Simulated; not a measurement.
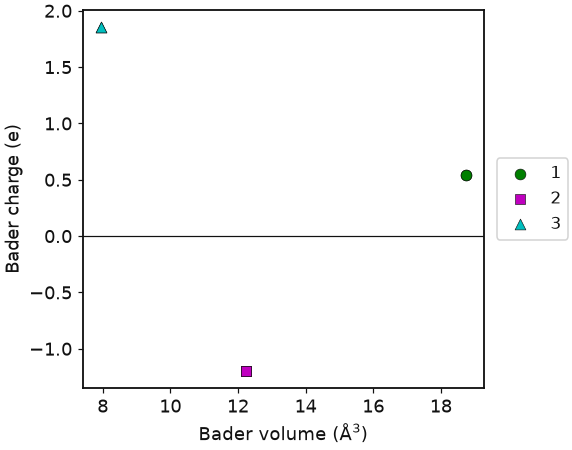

Bader charges of the atoms (positive: electrons lost), against the volumes of their basins.

Calculation on FeAgO₂, space group R-3m (No. 166), 8 atoms in the cell.

Level of theory: DFT with r2SCAN, PAW plane waves, spin-polarised, 4×7×7 k mesh, 500 eV cutoff.

Question: Which number is which element?

Answer: 1 is Ag; 2 is O; 3 is Fe. The Bader charges are Fe +1.85 e, Ag +0.54 e and O −1.20 e.

The cell is at −5 GPa in this functional.

The run behind this (8 atoms in its input) took 10 min of wall time on one thread (processor not recorded). The program was a development build.
